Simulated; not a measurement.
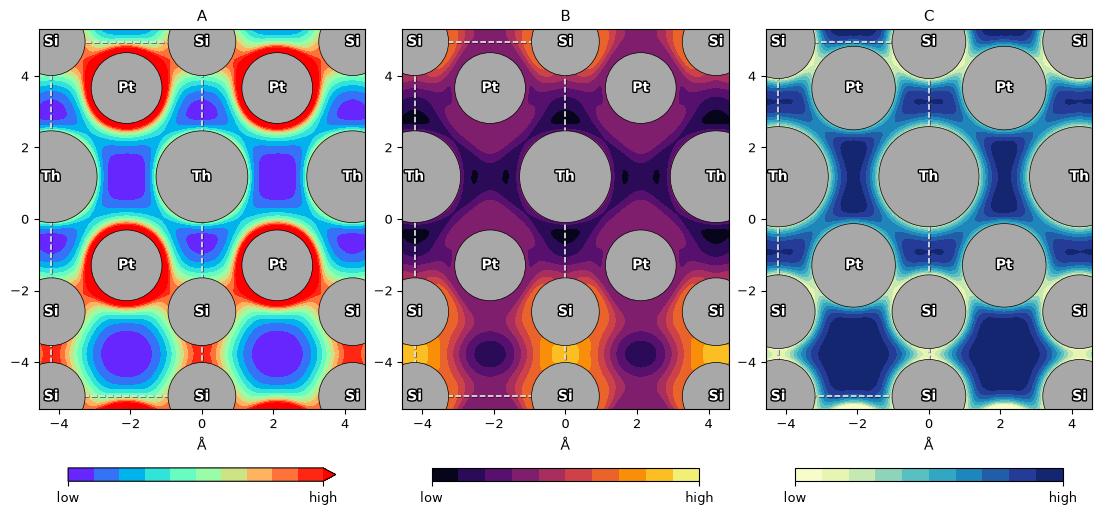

ThSi2Pt2: 3 fields on the (010) plane of the conventional cell, with unlabelled colour scales. Grey discs cover the atomic cores.

Space group I4/mmm.

Method: DFT, PAW plane waves, PBEsol.

```cif
data_structure
_symmetry_space_group_name_H-M 'P 1'
_symmetry_Int_Tables_number 1
_cell_length_a 4.2135
_cell_length_b 4.2135
_cell_length_c 9.9152
_cell_angle_alpha 90.000
_cell_angle_beta 90.000
_cell_angle_gamma 90.000
_cell_volume 176.03
loop_
_atom_site_label
_atom_site_type_symbol
_atom_site_fract_x
_atom_site_fract_y
_atom_site_fract_z
_atom_site_occupancy
Si1 Si 0.00000 0.00000 0.38066 1
Si2 Si 0.50000 0.50000 0.88066 1
Si3 Si 0.00000 0.00000 0.61934 1
Si4 Si 0.50000 0.50000 0.11934 1
Pt1 Pt 0.00000 0.50000 0.25000 1
Pt2 Pt 0.50000 0.00000 0.75000 1
Pt3 Pt 0.50000 0.00000 0.25000 1
Pt4 Pt 0.00000 0.50000 0.75000 1
Th1 Th 0.00000 0.00000 0.00000 1
Th2 Th 0.50000 0.50000 0.50000 1
```

### The panels show electron localisation function, electrostatic potential energy of an electron and valence pseudo-density in some order. Assign them.

Panel A: valence pseudo-density. Panel B: electron localisation function. Panel C: electrostatic potential energy of an electron (low next to the atoms, rising into the space between them). From the grid: Si–Si (2.37 Å): ρ is about 0.5 e/Å³ halfway; the ELF peaks at about 0.85 between the atoms. Si–Pt (2.47 Å): the density is about 0.53 e/Å³ at the midpoint; the ELF peaks at about 0.70 in the valence shell of Si, 0.9 Å from its nucleus, and is about 0.45 at the midpoint.

Run time: the run behind this (5 atoms in its input) needed 41 s of wall time on 2 threads of Arm Neoverse V2, with a peak memory of 0.47 GiB. The command was `dft run input.yaml --threads 2 --pin off --max-ram 2560MiB --backend cpu --events-out ev --progress --plain --runs-dir out`. The host was shared, and the program was a development build.
